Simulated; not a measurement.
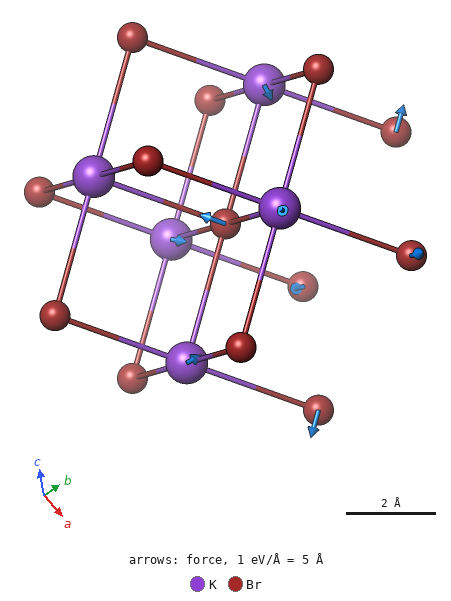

Starting geometry of a defect cell of composition K$_{15}$Br$_{16}$ with the computed forces as blue arrows. The picture is a ball-and-stick view of the atoms within 5.8 Å of the atom that moves most (axes of the cell of the calculation), seen slightly off an axis.

Case: K vacancy (site a), charge +0, atoms relaxed at the host's cell.

Method: DFT PBE, scalar-relativistic, plane waves, PAW. Set-up: plane-wave cutoff 420 eV; k-point mesh 2 × 2 × 2; occupations gaussian; smearing width 0.01 eV; mesh shifted by (0.5, 0.5, 0.5); collinear spin; atoms relaxed in a fixed cell; force threshold 0.025 eV/Å; at most 45 steps.

Is this structure relaxed? If not, where do the atoms go?

Answer. It isn't relaxed: the largest force vector, on Br atoms, is 0.14 eV/Å. The atoms end up moving mostly along the starting forces (cosine between the two patterns 0.97). The largest moves, 0.12 Å, are those of Br atoms. By element the largest moves are Br 0.12 Å, K 0.04 Å. The cell doesn't change. Near-neighbour distances that change, for instance: Br–K 3.350 → 3.228 Å, Br–K 3.350 → 3.380 Å, Br–K 3.350 → 3.323 Å. Bond angles that change, for instance: K–Br–K 180.0° → 174.7°, K–Br–K 90.0° → 92.6°. The energy falls by 70.4 meV per cell of the calculation in 2 geometry steps. The largest force component goes from 0.14 to 0.011 eV/Å.

Run time: the PBE relaxation behind this (31 atoms in its input) took 49 s (wall time) on 4 threads of Intel Xeon Platinum 8581C (Emerald Rapids), with a peak memory of 3.2 GiB. Launch command: `dft run input.yaml --threads 4 --pin off --max-ram 6144MiB --backend cpu --events-out ev --progress --plain --runs-dir out`. The machine was shared, so the time is rough. The program was a development build.
